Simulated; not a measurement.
Given this structure:

```
CELL_PARAMETERS angstrom
3.97100 0.00000 0.00000
0.00000 3.97100 0.00000
0.00000 0.00000 8.72900
ATOMIC_POSITIONS crystal
Zr 0.00000 0.00000 0.00000
Ga 0.50000 0.50000 0.00000
Ga 0.00000 0.50000 0.25000
Ga 0.50000 0.00000 0.25000
Zr 0.50000 0.50000 0.50000
Ga 0.00000 0.00000 0.50000
Ga 0.50000 0.00000 0.75000
Ga 0.00000 0.50000 0.75000
```

### Before looking at a picture, describe the arrangement of atoms.

The stoichiometry is ZrGa₃. It takes space group I4/mmm (No. 139) on a body-centred tetragonal lattice. With Z = 2, the cell contains 2 Zr, 6 Ga. Within bonding distance, the neighbour counts come to Zr 12 and Ga 12.

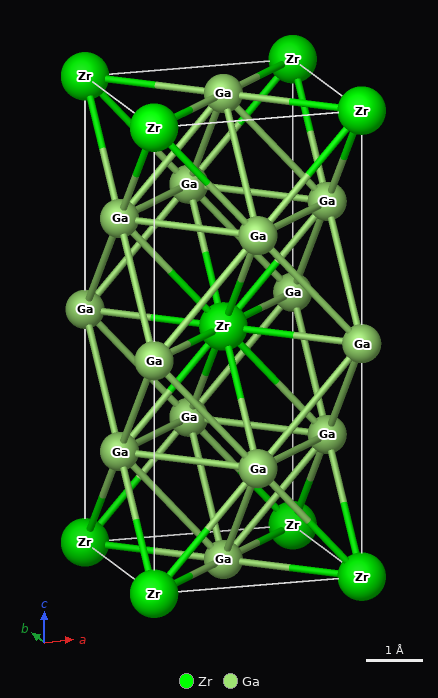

Shown here is a ball-and-stick view of the crystal, taken slightly off an axis. The conventional unit cell is outlined; an atom on or near a face, edge or corner is repeated at each equivalent position.

The cell started as a structure as deposited in the Crystallography Open Database. Earlier steps of the study, as a rule a relaxation of our own, may have changed the cell and positions, so they can lie some per cent off the listed ones. It went into a calculation with the program.

Time and hardware: a run of the PBEsol single point behind this (4 atoms in its input) took 3.6 s of wall time on one thread of Arm Neoverse V2, with a peak memory of 0.37 GiB. The command was `dft run input.yaml --threads 1 --pin off --max-ram 3072MiB --backend cpu --events-out ev --progress --plain --runs-dir out`. The host was shared, and the program was a development build.
